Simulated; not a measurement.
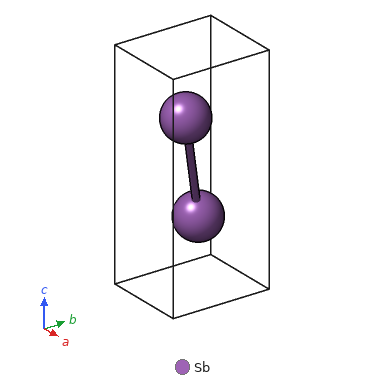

System: Sb, space group P6_3/mmc (No. 194). The picture shows the conventional cell.

Starting cell:
```
Sb
1.0
     3.36900    0.00000    0.00000
    -1.68450    2.91764    0.00000
     0.00000    0.00000    5.33000
Sb
2
Direct
  0.33333 0.66667 0.25000
  0.66667 0.33333 0.75000
```

How it was computed, with an electronic-structure code: periodic Kohn-Sham DFT of a crystal at fixed atoms, scaled to the stated factor times the given cell; pressure positive in compression. Level: PBE.

method frozen-core PAW; relativity scalar; k mesh 12×12×7; occupations Fermi–Dirac; smearing width 0.05 eV; wave cutoff 420 eV; PAW set soft_2.

V(given) is 26.20 Å³/atom.

Describe the result: the pressure against V/V(given). The V/V(given) takes the values 0.96, 0.98, 1.00, 1.02, 1.04.

The pressure falls from 6.270 GPa at V/V(given) 0.96 to 0.362 GPa at 1.04.

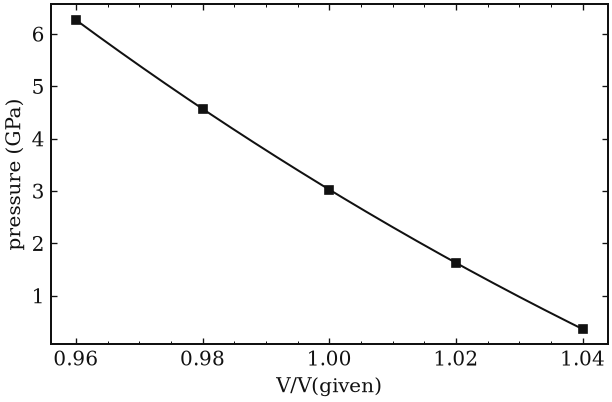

Caveats: field gradient without spin-orbit coupling on heavy atoms; no gap: field gradients move with the k mesh; no spin-orbit coupling on heavy atoms; the volumes run don't bracket the minimum of the energy, so any equilibrium value is extrapolated; the atomic fractions, and in a volume scan the shape, are frozen while scaling, which makes layered, chain and framework solids too stiff.

Time and hardware: 5 timed runs behind this (inputs of 2 atoms) took 4.2 to 16 s of wall time each (median 5.9 s), on one thread of AMD EPYC 7R13 (Zen 3). Launch command: `dft run input.yaml --threads 1 --pin off --max-ram 2048MiB --backend cpu --events-out ev --progress --plain --runs-dir out`. The hosts were shared with other jobs. The program was a development build.
